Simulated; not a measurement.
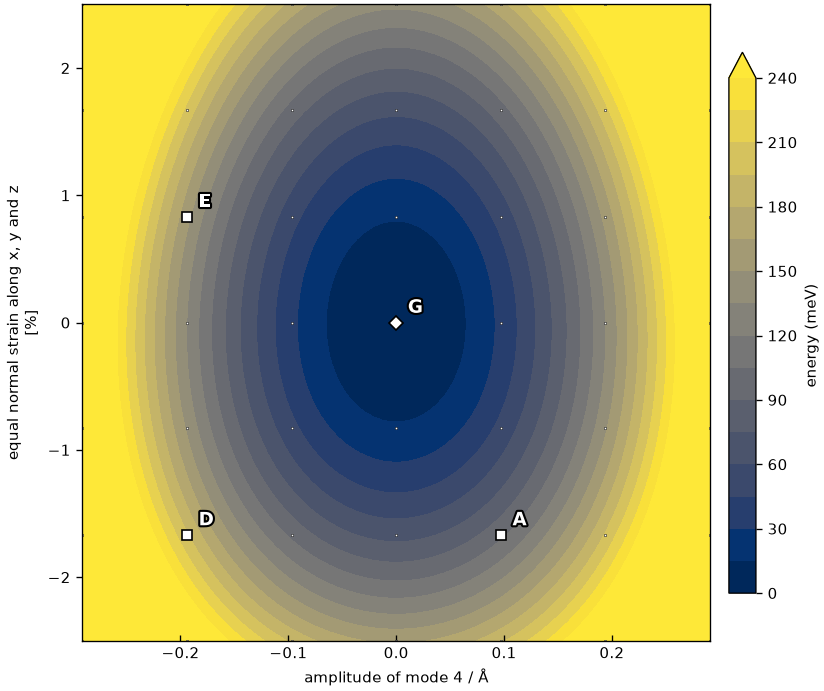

AlGaN2 (P3m1, No. 156; 4 atoms in the cell). 
- The energy is mapped over a normal mode and a strain (zone-centre modes of the 4-atom cell of this scan) (x along [1 0 0], y along [1 2 0], z along [0 0 1] of the conventional cell).
- The first coordinate is: amplitude of mode 4 (181 cm⁻¹), largest displacement in the unstrained cell; the second: equal normal strain along x, y and z.
- Nothing is relaxed (the pattern is fixed in fractional coordinates).
- The grid has 7 × 7 points; 28 points were computed and 21 follow by symmetry.
- Points are written as (first, second).
- Energies: meV per cell, counted from the lowest grid point.
- Level of theory: DFT PBEsol, scalar-relativistic, plane waves, PAW. Settings: cutoff 520 eV, k-mesh 9×9×6 in the order of the run's cell vectors, gaussian smearing 0.05 eV, no spin polarisation.

Drawn: filled contours, dots at the grid points, one colour for all values above the top of the scale, lettered points. Between grid points the surface is interpolated.

Rank the lettered points by energy, lowest first.

Answer. G (0 meV), A (102 meV), E (155 meV), D (197 meV).

What kind of point is each of A, D, E, G: minimum, saddle, maximum or slope?

Answer. A: on a slope; D: on a slope; E: on a slope; G: minimum. (In these two coordinates alone; a stationary point may lie a little off the grid point.)

PAW datasets: the set soft_1.

The run behind this (4 atoms in its input) took 9.5 min of wall time on one thread of AMD EPYC 7R43 (Zen 3). The command was `dft run input.yaml --threads 1 --pin off --max-ram 2048MiB --backend cpu --events-out ev --progress --plain --runs-dir out`. The host was shared, and the program was a development build.
